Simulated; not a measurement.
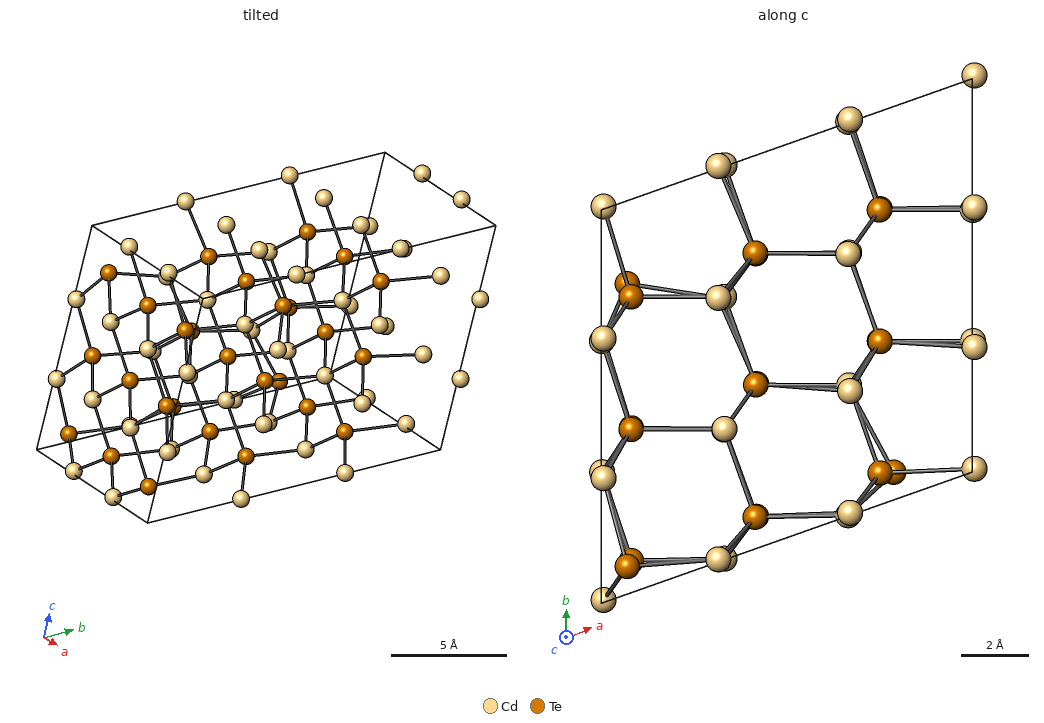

We look at a ball-and-stick model of the crystal slightly off an axis and along the c axis. One simulation cell is framed, with atoms on its boundary repeated.

The cell is given by a = 13.598 Å, b = 13.598 Å, c = 13.598 Å, α = 60.00°, β = 60.00°, γ = 60.00°.

Counted as bonded: Cd–Te up to 3.51 Å (cut-off distances).

The composition is Cd$_{26}$Te$_{27}$.

### What are the crystal system and the lattice centring?

Face-centred cubic.

### What is the coordination of Cd?

Four Te in a distorted tetrahedral arrangement at about 2.8 Å.

### What extended units do the bonds make?

The bonds build a three-dimensional framework.

The structure was taken from a structure as deposited in the Crystallography Open Database, repeated into a supercell with a point defect put in. The atoms were relaxed in a fixed cell with the program, DFT, PBE, plane-wave PAW, scalar-relativistic.

Time and hardware: the run behind this (53 atoms in its input) took 6.3 min of wall time on 4 threads of Arm Neoverse V1, with a peak memory of 6 GiB. The host was shared, and the program was a development build.
